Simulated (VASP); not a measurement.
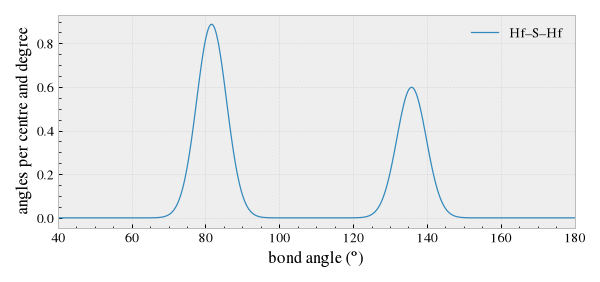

Bond-angle distributions computed from the structure of HfS; each angle is a Gaussian of σ = 4.0°. Bonds counted: Hf–S up to 3.33 Å. It is based on a cell listed in the Materials Project, as set up for an electronic-structure calculation.

Give the groups of angles for each curve.

Hf–S–Hf: 81–83° (9 per centre); 136° (6 per centre)

What coordination geometry do the angles point to, counting the bonds named above alone?

S has 6 Hf neighbours in a trigonal prismatic arrangement.

The structure has space group P-6m2 (No. 187); other forms of this composition would give other results.

The PBE single point behind this (2 atoms in its input) took 17 s of wall time on one MPI rank of AMD EPYC 9R45 (Zen 5). Command: `mpirun -np 1 vasp_std > vasp.out`. The host was shared with other jobs, which can slow a run.
